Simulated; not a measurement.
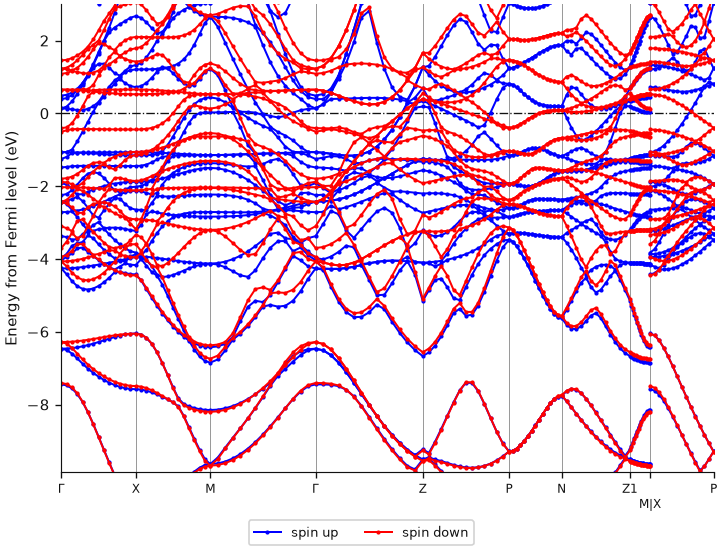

Describe the figure.

Band structure of FeGe2, space group I4/mcm, 6 atoms in the primitive cell (a = 5.919 Å, c = 4.903 Å (tetragonal axes)). Level of theory: PBEsol, built-in PAW, collinear spin, ferromagnetic start, no spin-orbit coupling, 7×7×7 k mesh, 420 eV cutoff, Fermi-Dirac smearing of 0.05 eV. Energies are counted from the Fermi level.

A metal: bands cross the Fermi level along this path. At X the nearest levels lie 0.44 eV below and 0.53 eV above the Fermi level.

The run ends ferromagnetic, with 2.39 μB a cell. The magnetic state is the one that this start led to; another may lie lower. The PAW data sets were made with another functional. The cell is at −5 GPa in this functional. The cell is a database's computed one. Bands are joined in order of energy, so crossings between the computed points show as kinks or gaps. In reduced coordinates of the cell that was run, X is (0, 0, 0.5), M is (−0.5, 0.5, 0.5), Z is (0.422, 0.422, −0.422), P is (0.25, 0.25, 0.25), N is (0, 0.5, 0) and Z1 is (−0.422, 0.578, 0.422).

Time and hardware: a run of the PBEsol band structure behind this (6 atoms in its input) needed 63 s on one thread of Intel Xeon at 2.3 GHz, with a peak memory of 0.81 GiB. The command was `dft run input.yaml --threads 1 --pin off --max-ram 3584MiB --backend cpu --events-out ev --progress --plain --runs-dir out`. The host was shared, and the program was a development build.
